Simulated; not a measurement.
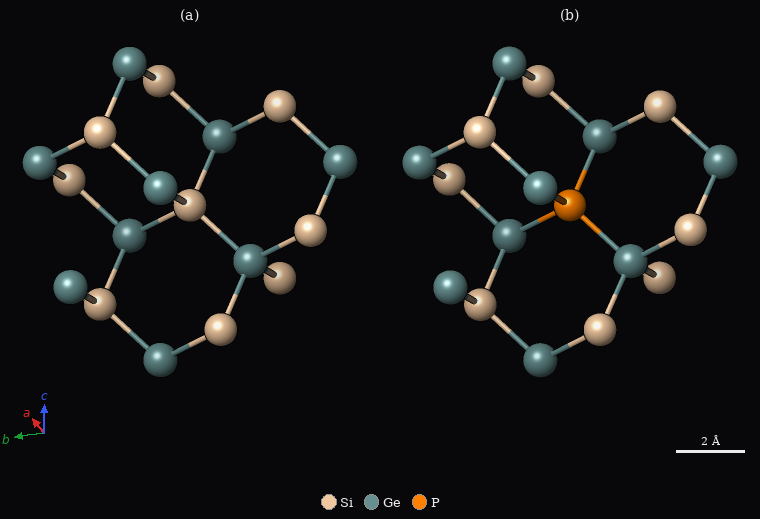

Left: perfect SiGe. Right: the same region with one point defect, after relaxing the atoms in a supercell of 32 sites. A ball-and-stick model of the atoms within 5.4 Å of one point, in a slice 5.0 Å thick across the line of sight, seen from a free direction.

Theory: DFT PBE, scalar-relativistic, plane waves, PAW. Settings: plane-wave cutoff 420 eV; k-point mesh 2 × 2 × 2; occupations gaussian; smearing width 0.01 eV; mesh shifted by (0.5, 0.5, 0.5); no spin polarisation. The cell is small and the k-mesh coarse, so the numbers are rough. A uniform background neutralises the charged cell. The axes drawn are those of the host's conventional cell.

Q: Which defect is it?

A: A silicon atom is replaced by phosphorus.

The charge state of the cell is +1.

Q: What does the relaxation do around it?

A: In the host the Si atom has 4 Ge at 2.42 Å; the P atom ends with 4 Ge at 2.44 Å.

Wall-clock times with 32 atoms in the input, where recorded: PBE single point, 7.3 s; PBE relaxation, 23 s. They ran on 4 threads (processor not recorded). This isn't a like-for-like benchmark. The program was a development build.
